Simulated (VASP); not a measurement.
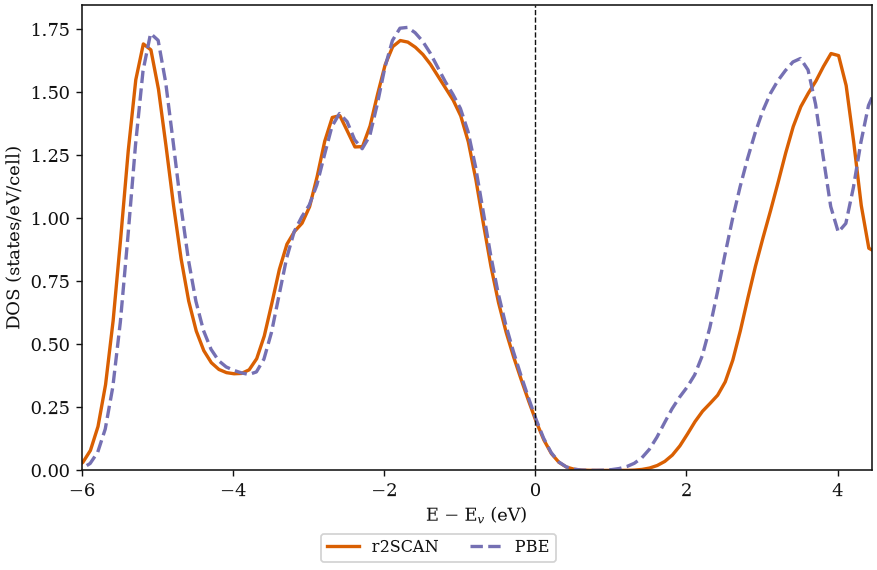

Total densities of states of zincblende AlAs, space group F-43m (No. 216), 2 atoms in the primitive cell (cubic a = 5.682 Å), by two methods on the same cell. The DOS curves are built from the levels of the k mesh with Gaussians 0.55 eV wide, which also blur the band edges; ripples of that width can come from the mesh. Each is counted from its own valence-band top.

**What changes from one method to the other?**

r2SCAN gives a gap of 1.81 eV and PBE gives a gap of 1.45 eV.

Settings. r2SCAN: VASP PAW PBE potentials, release 64 (Al, As), no spin polarisation, no spin-orbit coupling, 8×8×8 k mesh, 520 eV cutoff, Gaussian smearing of 0.03 eV (VASP 6.6.1). PBE: VASP PAW PBE potentials, release 64 (Al, As), no spin polarisation, no spin-orbit coupling, 8×8×8 k mesh, 520 eV cutoff, Gaussian smearing of 0.03 eV (VASP 6.6.1).

Gaps are the smallest over all k points computed. Spin-orbit coupling is left out, which matters for As. LDA, GGA and most meta-GGA functionals understate gaps. The cell was derived from a database entry in an earlier step, so it needn't be the measured one. r2SCAN: the PAW data sets were made with another functional.

Wall time of the runs with 2 atoms in the input: PBE band structure, 53 s; r2SCAN band structure, 3 min. They ran on one MPI rank of Intel Xeon 6975P-C (Granite Rapids). Launch command: `mpirun -np 1 vasp_std > vasp.out`. This isn't a like-for-like benchmark. The hosts were shared, so the times are rough.
